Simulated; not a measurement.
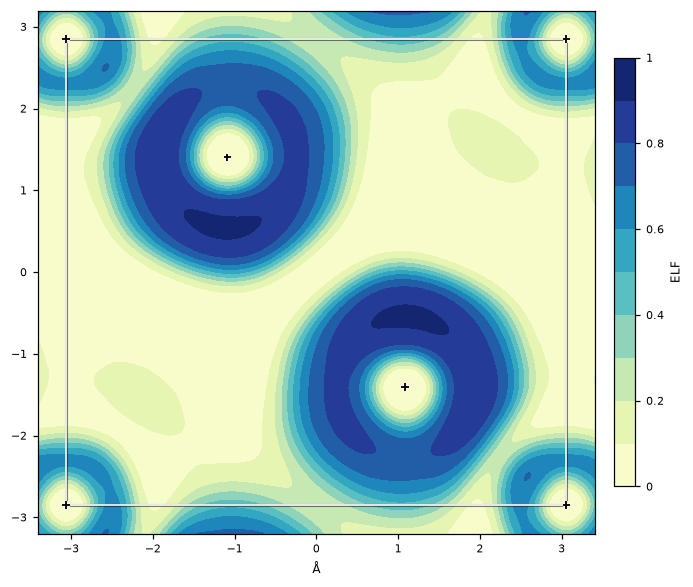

The ELF on a plane through atoms (crosses mark nuclei in the plane).

Computed with DFT PBE+D3(BJ), scalar-relativistic, plane waves, PAW.

Candidates:
A. Hf2TiS6, a = 6.12 Å, b = 6.12 Å, c = 5.70 Å, α = 90.00°, β = 90.00°, γ = 120.00°. Space group P-31m; a cell that goes back to a database of computed crystals (as listed there, or changed since), not necessarily the ambient phase; computed without spin polarisation.
B. SiO2 (slab), a = 2.72 Å, b = 2.72 Å, c = 32.00 Å, α = 90.00°, β = 90.00°, γ = 120.00°. Changed on purpose from its base cell (biaxial strain +0.040, atoms relaxed).

### Which system is this?

Candidate A: Hf2TiS6 on the (100) plane of the conventional cell, which holds Ti and S. Ti–S (2.44 Å): the ELF peaks at about 0.85 in the valence shell of S, 0.8 Å from its nucleus, and is about 0.50 at the midpoint.

Timing: of two timed runs behind this (inputs of 3 to 9 atoms), the shorter needed 14 s of wall time and the longer 93 s, on 1 to 2 threads of AMD EPYC 7R43 (Zen 3). The hosts were shared, so the times are rough. The program was a development build.
